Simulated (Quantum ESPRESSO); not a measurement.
**A series of single points on TiRh**

System: TiRh (P4/mmm, 2 atoms in the cell).
Method: Kohn-Sham DFT of a periodic cell, PBE, SSSP 1.3 efficiency PBE, no spin polarisation (Quantum ESPRESSO 7.5).

The 7 runs differ only in the geometry, by an even scaling of the cell at fixed fractional positions. The structure derives from an entry of the Crystallography Open Database.

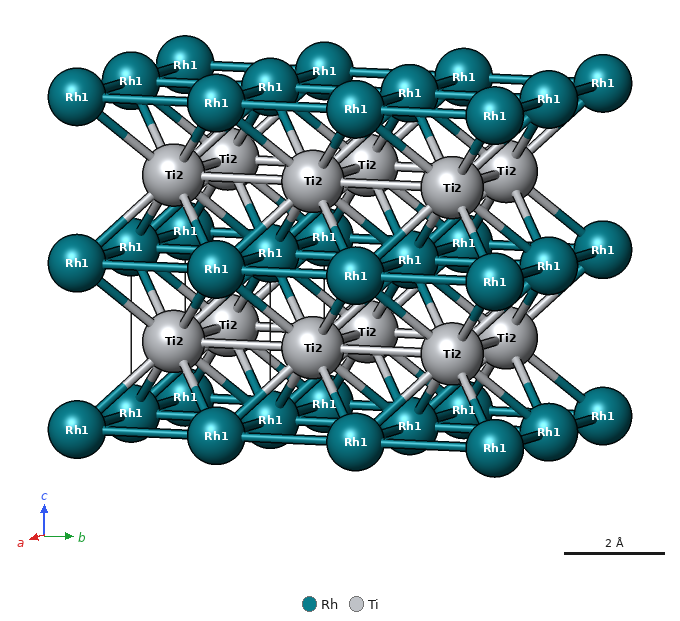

Figure 1. The structure of run 4 (ball-and-stick view of the cell of the calculation, repeated 2 × 3 × 2, seen slightly off an axis; atoms are numbered from 1 in the order of the input).

### The input of run 4
```
&CONTROL
  calculation = 'scf'
  prefix = 'pwscf'
  outdir = './tmp'
  pseudo_dir = './pseudo'
  tprnfor = .true.
  tstress = .true.
  disk_io = 'low'
/
&SYSTEM
  ibrav = 0
  nat = 2
  ntyp = 2
  ecutwfc = 60
  ecutrho = 440
  nbnd = 22
  occupations = 'smearing'
  smearing = 'fd'
  degauss = 0.00367493
/
&ELECTRONS
  conv_thr = 4d-10
  electron_maxstep = 120
  mixing_beta = 0.5
/
ATOMIC_SPECIES
Rh   102.9055 Rh_ONCV_PBE-1.0.oncvpsp.upf
Ti    47.8670 ti_pbe_v1.4.uspp.F.UPF
CELL_PARAMETERS angstrom
   2.9880000000    0.0000000000    0.0000000000
   0.0000000000    2.9880000000    0.0000000000
   0.0000000000    0.0000000000    3.3500000000
ATOMIC_POSITIONS crystal
Rh     0.0000000000    0.0000000000    0.0000000000
Ti     0.5000000000    0.5000000000    0.5000000000
K_POINTS automatic
9 9 8 0 0 0
```

### File pp_density.in of run 4
```
&INPUTPP
  prefix = 'pwscf'
  outdir = './tmp'
  filplot = 'density.dat'
  plot_num = 0
/
&PLOT
  nfile = 1
  filepp(1) = 'density.dat'
  iflag = 3
  output_format = 6
  fileout = 'density.cube'
/
```

### File pp_potential.in of run 4
```
&INPUTPP
  prefix = 'pwscf'
  outdir = './tmp'
  filplot = 'potential.dat'
  plot_num = 11
/
&PLOT
  nfile = 1
  filepp(1) = 'potential.dat'
  iflag = 3
  output_format = 6
  fileout = 'potential.cube'
/
```

Command:
```bash
OMP_NUM_THREADS=1 pw.x -in pw.in > pw.out
OMP_NUM_THREADS=1 pp.x -in pp_density.in > pp_density.out
OMP_NUM_THREADS=1 pp.x -in pp_potential.in > pp_potential.out
```

Run 3 has the same physical settings and fractional positions; its lattice vectors (Å) are:
```
   2.967946    0.000000    0.000000
   0.000000    2.967946    0.000000
   0.000000    0.000000    3.327516
```

### Results, with one run withheld

```tsv
run	volume per atom (Å³)	free energy per atom, from the lowest run given (meV)	pressure (GPa)
1	14.057	37.97	13.56
2	14.356	16.76	8.57
3	14.656	?	?
4	14.955	0.00	0.04
5	15.254	2.76	−3.57
6	15.553	11.89	−6.81
7	15.852	26.79	−9.71
```

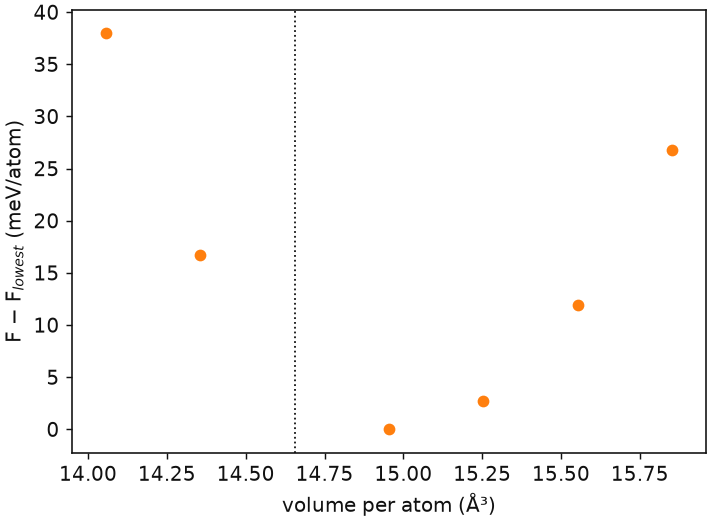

Figure 2. Free energy per atom of the runs given; the dotted line marks run 3.

Estimate the energy of run 3 from the others.

A cubic polynomial in V^(−2/3) (the Birch–Murnaghan form), fitted to the 6 runs given, misses them by at most 0.01 meV per atom. With x = V^(−2/3) − 0.16455 Å⁻², it reads F = −0.029586 + 27.816 x + 7.3541e+05 x² + 9.2954e+05 x³ (meV per atom). At run 3 it gives 4.38 meV per atom, and the run itself gives 4.40. The slope of the fit gives a pressure −dF/dV of 4.40 GPa there, and the run prints 4.08 GPa. The two needn't agree exactly: the fit is approximate, and the printed stress carries an error of its own. The fit has its minimum at 14.984 Å³ per atom, where V d²F/dV² gives 189 GPa. Cell shape and fractional positions are held, so this is the stiffness under even scaling; the relaxed bulk modulus wasn't computed.

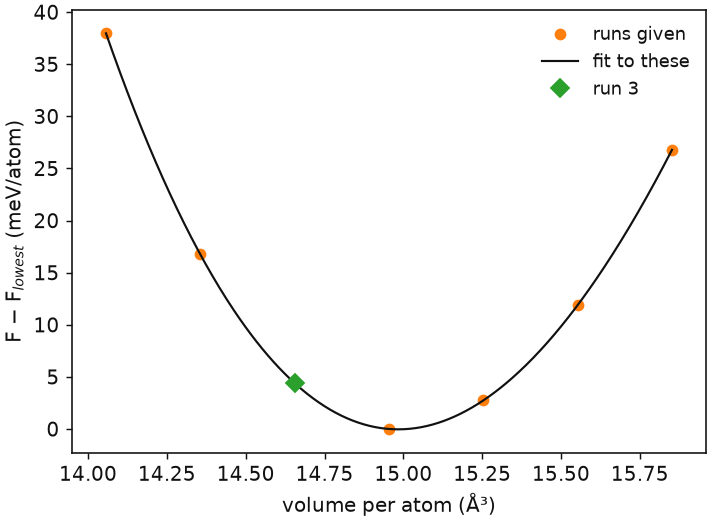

Figure 3. The fit and the withheld run.

### Some lines of the output (run 3)
```
[...]
     total energy              =    -336.24551868 Ry
     total energy              =    -336.27796558 Ry
     total energy              =    -336.28668942 Ry
     total energy              =    -336.28737107 Ry
     total energy              =    -336.28740540 Ry
     total energy              =    -336.28741927 Ry
     total energy              =    -336.28742012 Ry
     total energy              =    -336.28742001 Ry
     total energy              =    -336.28742008 Ry
     the Fermi energy is    19.3546 ev
!    total energy              =    -336.28742008 Ry
     The total energy is F=E-TS. E is the sum of the following terms:
     Computing stress (Cartesian axis) and pressure
          total   stress  (Ry/bohr**3)                   (kbar)     P=       40.76
```

Notes on the run: negative rho.

Time and hardware: 7 timed runs behind this (PBE single point; inputs of 2 atoms) needed 41 to 51 s of wall time each (median 46 s), on one thread of Arm Neoverse V1. The hosts were shared with other jobs.
